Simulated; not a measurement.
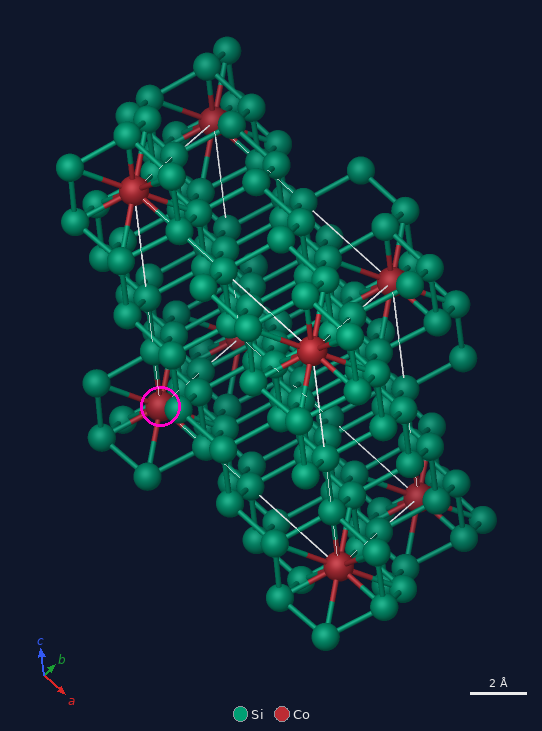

Drawn in the ball-and-stick manner and seen slightly off an axis. Atoms at the boundary of the simulation cell (the box) are drawn once for each face, edge or corner they touch. Bonded neighbours in the next cells are drawn too.

Size of the cell: a = 9.474 Å, b = 9.474 Å, c = 9.474 Å, α = 109.47°, β = 109.47°, γ = 109.47°.

Connected in the drawing: Co–Si up to 3.08 Å, Si–Si up to 2.58 Å (cut-off distances).

The composition is CoSi₃₂.

What extended units do the bonds make?

The bonds build a three-dimensional framework.

Describe the circled atom and its bonds.

It is the only cobalt atom in the cell, bonded to ten Si at about 2.4 to 2.7 Å.

Origin of the cell: a structure listed in the Materials Project, repeated into a supercell with a point defect put in. Later steps of the study changed the cell or its atoms. The atoms were relaxed in a fixed cell with DFT PBE, scalar-relativistic, plane waves, PAW.

Time and hardware: the PBE relaxation behind this (33 atoms in its input) took 93 s of wall time on 4 threads of Intel Xeon Platinum 8488C (Sapphire Rapids), with a peak memory of 1.9 GiB. The host was shared, and the program was a development build.
